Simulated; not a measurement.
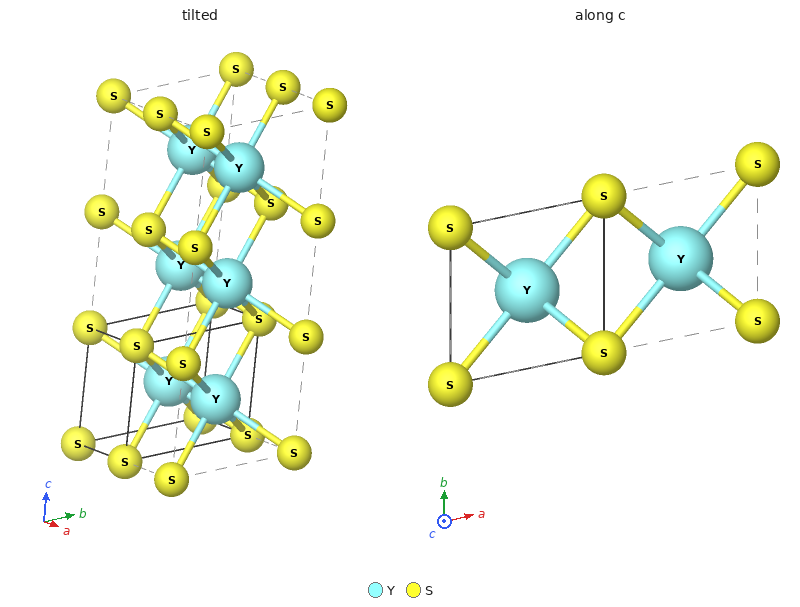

An orthographic ball-and-stick view of the structure, slightly off an axis and along the c axis. The solid frame is a single simulation cell within a 2×1×3 block.

Input for the calculation:
```yaml
crystal:
  lattice:
    - [-0.5945878057, 2.4808663616, 2.4808663616]
    - [2.4808663616, -0.5945878057, 2.4808663616]
    - [2.4808663616, 2.4808663616, -0.5945878057]
  atoms:
    - { symbol: "Y", position: [0.5, 0.5, 0.5] }
    - { symbol: S, position: [0.0, 0.0, 0.0] }
basis:
  ecutwfc: 420
kpoints:
  mp_grid: { grid: [16, 16, 16] }
hamiltonian:
  xc: pbesol
scf:
  occupations: { method: gaussian, width: 0.15 }
output:
  forces: true
  stress: true
  eigenvalues: true
  write_density: true
  write_potential: true
  elf: true
  volumetric_format: npy
```
Run as:
```sh
dft run input.yaml --threads 1 --pin off --max-ram 2560MiB --backend cpu --events-out ev --progress --plain --runs-dir out
```

Level of theory: DFT PBEsol, scalar-relativistic, plane waves, PAW. Settings were plane waves to 420 eV, k-mesh 16×16×16, Gaussian smearing of 0.15 eV, no spin polarisation.

Question: What is the electronic character?

Answer: No gap: in this calculation bands cross the Fermi level.

Question: Under what pressure is the structure?

Answer: The computed pressure is -3.2 GPa (stretched: it would shrink). The stress isn't hydrostatic: its largest component is 4.2 GPa in size.

Source of the structure: a structure as deposited in the Crystallography Open Database. The cell was then strained or its atoms displaced on purpose. A calculation with the program used it as input.

Cost: a run of the PBEsol single point behind this (2 atoms in its input) took 15 s on one thread of Arm Neoverse V1, with a peak memory of 0.45 GiB. The host was shared, and the program was a development build.
